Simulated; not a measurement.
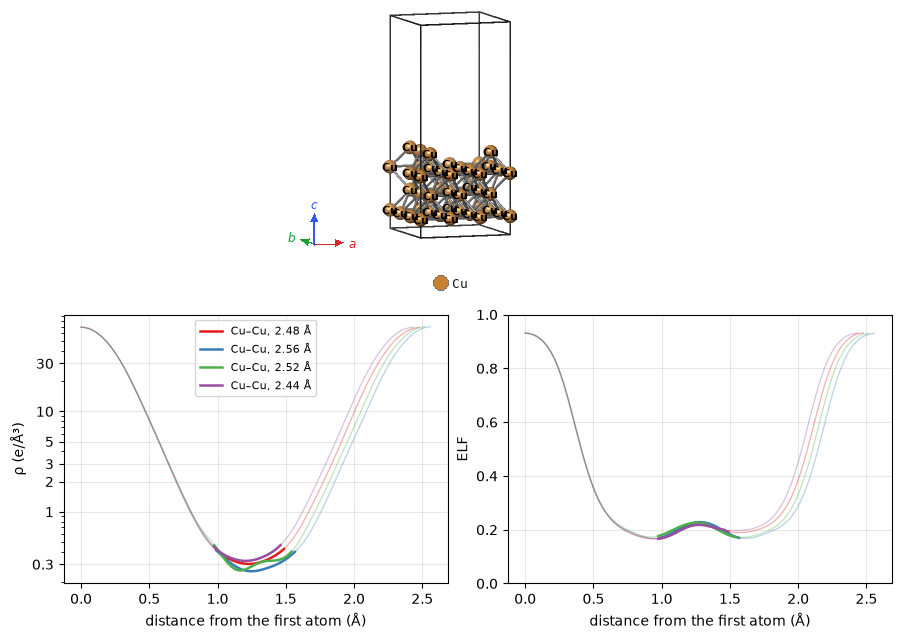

Cu (slab). Valence electron density and electron localisation function along straight lines between neighbouring atoms. Thin, pale parts lie inside the atomic spheres. The structure is drawn too.

Computed without spin polarisation.

Level of theory: DFT PBE, scalar-relativistic, plane waves, PAW.

In a PAW calculation such maps are meaningful between the atoms, not at the nuclei.

> Compare the contacts.

Cu–Cu (2.48 Å): ρ is about 0.3 e/Å³ halfway; the ELF is about 0.20 at the midpoint (no shared electron pair shows on this line).
Cu–Cu (2.56 Å): ρ at the midpoint is about 0.26 e/Å³; the ELF is about 0.25 at the midpoint: no localised pair shows between them.
Cu–Cu (2.52 Å): ρ is about 0.29 e/Å³ halfway; the ELF is about 0.25 at the midpoint: no shared electron pair shows on this line.
Cu–Cu (2.44 Å): the density is about 0.32 e/Å³ at the midpoint; the ELF is about 0.20 at the midpoint: no shared electron pair shows on this line.

The PBE relaxation behind this (31 atoms in its input) took 6.9 min of wall time on 4 threads of Intel Xeon 6975P-C (Granite Rapids), with a peak memory of 7.1 GiB. The host was shared with other jobs. The program was a development build.
